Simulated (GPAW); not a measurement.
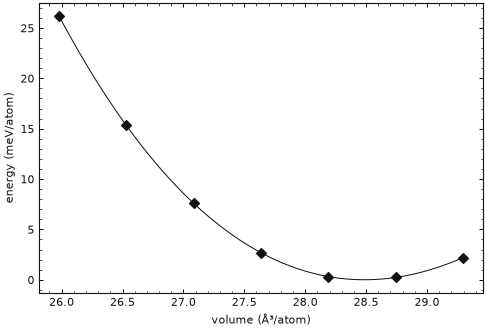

Plotted: energy against volume for CaCd, space group Pm-3m (No. 221).

Structure:
```yaml
crystal:
  lattice:
    - [3.80926, 0.00000, 0.00000]
    - [0.00000, 3.80926, 0.00000]
    - [0.00000, 0.00000, 3.80926]
  atoms:
    - { symbol: Cd, position: [0.50000, 0.50000, 0.50000] }
    - { symbol: Ca, position: [0.00000, 0.00000, 0.00000] }
```

Method: PAW DFT in plane waves, on a grid or in atomic orbitals, no spin polarisation; energies at scaled volumes of the given cell, shape and fractions fixed, counted from the fit's minimum, third-order Birch-Murnaghan fit (GPAW 26.7.0). Level: PBE.

- k mesh: 7×7×7
- occupations: Fermi–Dirac
- smearing width: 0.05 eV
- potentials: GPAW PAW data sets (gpaw data 1.2.1)
- wave cutoff: 600 eV
- program settings: basis pw

This calculation gives: equilibrium volume 28.49 Å³/atom and bulk modulus 32.2 GPa.

Now Cd is replaced by Pd on all its sites, which gives CaPd in the same structure. The second calculation uses k mesh 8×8×8. What happens?

The equilibrium volume falls from 28.49 to 22.37 Å³/atom (−21 %) and the bulk modulus rises from 32.2 to 55.4 GPa (+72 %).

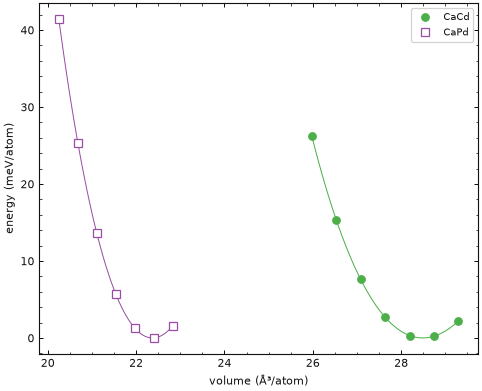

The two results together.

V0 and the bulk modulus come from third-order Birch–Murnaghan fits.

Of two timed runs behind this (PBE equation of state; inputs of 2 atoms), the shorter took 76 s of wall time and the longer 1.9 min, on one thread of Arm Neoverse V2. The hosts were shared with other jobs.
